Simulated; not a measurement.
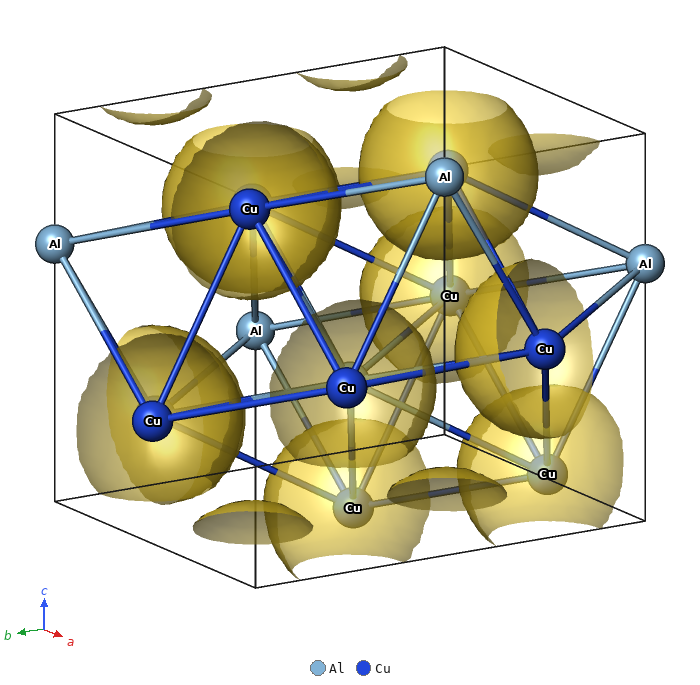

Figure 1: AlCu$_{3}$. Isosurface of the valence electron density at 0.4 e/Å³ (yellow), seen at an oblique angle. Sticks mark near contacts.

Space group Pmmn; a cell that goes back to a database of computed crystals (as listed there, or changed since), not necessarily the ambient phase; computed without spin polarisation.

The calculation used DFT PBEsol, scalar-relativistic, plane waves, PAW.

Q: Which contacts does the surface bridge?

A: At this value the density breaks into separate islands; it holds about 85 % of the electrons treated as valence (semicore included). It bridges none of the near contacts. It is pinched off along the sampled Cu–Cu (2.55 Å), Al–Cu (2.56 Å) and Cu–Cu (2.59 Å) contacts. On the grid the lowest density along these lines, outside the cores, is 0.28 e/Å³ (Cu–Cu, 2.55 Å), 0.22 e/Å³ (Al–Cu, 2.56 Å) and 0.28 e/Å³ (Cu–Cu, 2.59 Å).

Q: Metal or insulator at this level of theory?

A: It is gapless in this calculation (a metal or semimetal).

A run of the PBEsol cell relaxation behind this (8 atoms in its input) took 1.8 min on 2 threads of Intel Xeon Platinum 8375C (Ice Lake), with a peak memory of 0.91 GiB. The host was shared, and the program was a development build.
